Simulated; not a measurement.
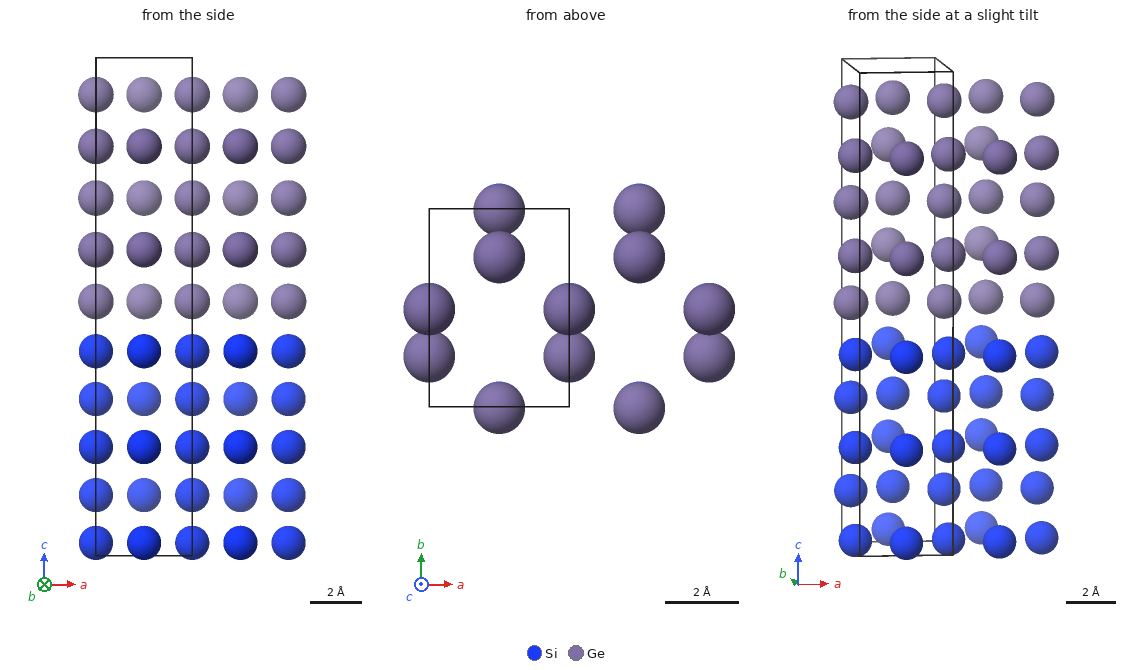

A spheres-only picture of a periodic stack of two materials, seen from the side, from above and from the side at a slight tilt; the box is the simulation cell in a reduced setting, and 2×1 cells are drawn in the plane (a layer on the cell's face shows at both ends).

Question: Give the two components and their Miller indices.

Answer: Si (1 1 0) (Fd-3m, 10 atoms) and Ge (1 1 0) (Fd-3m, 10 atoms).

Question: Give the in-plane cell and the period of the stack.

Answer: The in-plane vectors are 3.84 and 5.43 Å long, those of Si, to which Ge is strained; the stack repeats after 19.9 Å.

The atoms and the stacking vector were relaxed with DFT PBEsol, scalar-relativistic, plane waves, PAW, the in-plane cell held. The two parents, named as they started, are listed structures, not always the stable forms, and thin layers can change their stacking on relaxation.

Run time: the PBEsol cell relaxation behind this (20 atoms in its input) took 5.8 min of wall time on 2 threads (processor not recorded). The command was `dft run input.yaml --threads 2 --pin off --max-ram 6144MiB --backend cpu --events-out ev --progress --plain --runs-dir out`. The program was a development build.
